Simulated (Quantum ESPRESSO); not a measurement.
**NiPt3: 7 runs along one coordinate**

System: NiPt3 (Pm-3m, 4 atoms in the cell).
Method: Kohn-Sham DFT of a periodic cell, PBEsol, GBRV 1.5 PBEsol, spin-polarised (Quantum ESPRESSO 7.5).

The 7 runs differ only in the geometry, by an even scaling of the cell at fixed fractional positions. The structure derives from a Materials Project entry.

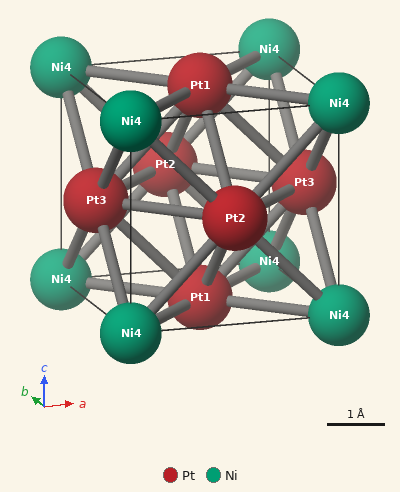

Figure 1. The structure of run 4 (ball-and-stick view of the cell of the calculation, seen slightly off an axis; atoms are numbered from 1 in the order of the input).

**Input of run 4**
```
&CONTROL
  calculation = 'scf'
  prefix = 'pwscf'
  outdir = './tmp'
  pseudo_dir = './pseudo'
  tstress = .true.
  disk_io = 'nowf'
/
&SYSTEM
  ibrav = 0
  nat = 4
  ntyp = 2
  ecutwfc = 45
  ecutrho = 360
  nbnd = 47
  occupations = 'smearing'
  smearing = 'fd'
  degauss = 0.00367493
  nspin = 2
  starting_magnetization(1) = 0
  starting_magnetization(2) = 0.0556
/
&ELECTRONS
  conv_thr = 8d-10
  electron_maxstep = 120
  mixing_beta = 0.3
/
ATOMIC_SPECIES
Pt   195.0840 pt_pbesol_v1.4.uspp.F.UPF
Ni    58.6934 ni_pbesol_v1.4.uspp.F.UPF
CELL_PARAMETERS angstrom
   3.8550366000    0.0000000000    0.0000000000
   0.0000000000    3.8550366000    0.0000000000
   0.0000000000    0.0000000000    3.8550366000
ATOMIC_POSITIONS crystal
Pt     0.5000000000    0.5000000000    0.0000000000
Pt     0.5000000000    0.0000000000    0.5000000000
Pt     0.0000000000    0.5000000000    0.5000000000
Ni     0.0000000000    0.0000000000    0.0000000000
K_POINTS automatic
7 7 7 0 0 0
```

Command:
```bash
OMP_NUM_THREADS=1 mpirun -n 2 pw.x -nk 2 -in pw.in > pw.out
```

Run 3 differs from it as follows:
```diff
-   3.8550366000    0.0000000000    0.0000000000
-   0.0000000000    3.8550366000    0.0000000000
-   0.0000000000    0.0000000000    3.8550366000
+   3.8291630916    0.0000000000    0.0000000000
+   0.0000000000    3.8291630916    0.0000000000
+   0.0000000000    0.0000000000    3.8291630916
```

**Results, with one run withheld**

```tsv
run	volume per atom (Å³)	free energy per atom, from the lowest run given (meV)	pressure (GPa)
1	13.463	13.40	10.28
2	13.750	0.00	3.72
3	14.036	?	?
4	14.323	4.78	−7.06
5	14.609	20.54	−11.49
6	14.896	43.73	−15.39
7	15.182	73.44	−18.76
```

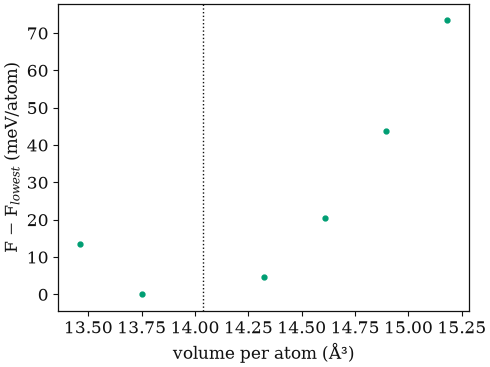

Figure 2. Free energy per atom of the runs given; the dotted line marks run 3.

What should run 3 give?

A cubic polynomial in V^(−2/3) (the Birch–Murnaghan form), fitted to the 6 runs given, misses them by at most 0.03 meV per atom. With x = V^(−2/3) − 0.16935 Å⁻², it reads F = 5.9053 − 5515.2 x + 8.6549e+05 x² + 3.2083e+06 x³ (meV per atom). At run 3 it gives −2.43 meV per atom, and the run itself gives −2.44. The slope of the fit gives a pressure −dF/dV of −1.45 GPa there, and the run prints −1.99 GPa. The two needn't agree exactly: the fit is approximate, and the printed stress carries an error of its own. The fit has its minimum at 13.960 Å³ per atom, where V d²F/dV² gives 272 GPa: the bulk modulus at this level, since symmetry fixes the shape and the positions.

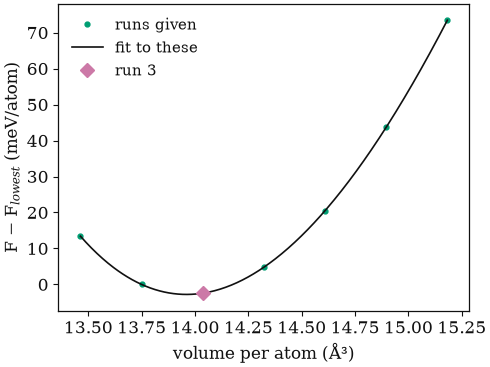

Figure 3. The fit and the withheld run.

**Some lines of the output (run 3)**
```
[...]
     total energy              =    -974.76778032 Ry
     total energy              =    -974.77041851 Ry
     total energy              =    -974.77056171 Ry
     total energy              =    -974.77056509 Ry
     total energy              =    -974.77056261 Ry
     total energy              =    -974.77057312 Ry
     total energy              =    -974.77057314 Ry
     total energy              =    -974.77057328 Ry
     total energy              =    -974.77057330 Ry
     the Fermi energy is    21.5411 ev
!    total energy              =    -974.77057330 Ry
     The total energy is F=E-TS. E is the sum of the following terms:
     Computing stress (Cartesian axis) and pressure
          total   stress  (Ry/bohr**3)                   (kbar)     P=      -19.87
```

Notes on the run: negative rho. Spin–orbit coupling is left out, which matters for Pt.

Cost: 7 timed runs behind this (PBEsol single point; inputs of 4 atoms) took 32 to 40 s of wall time each (median 37 s), on 2 MPI ranks of Arm Neoverse V2. The hosts were shared with other jobs, which can slow a run.
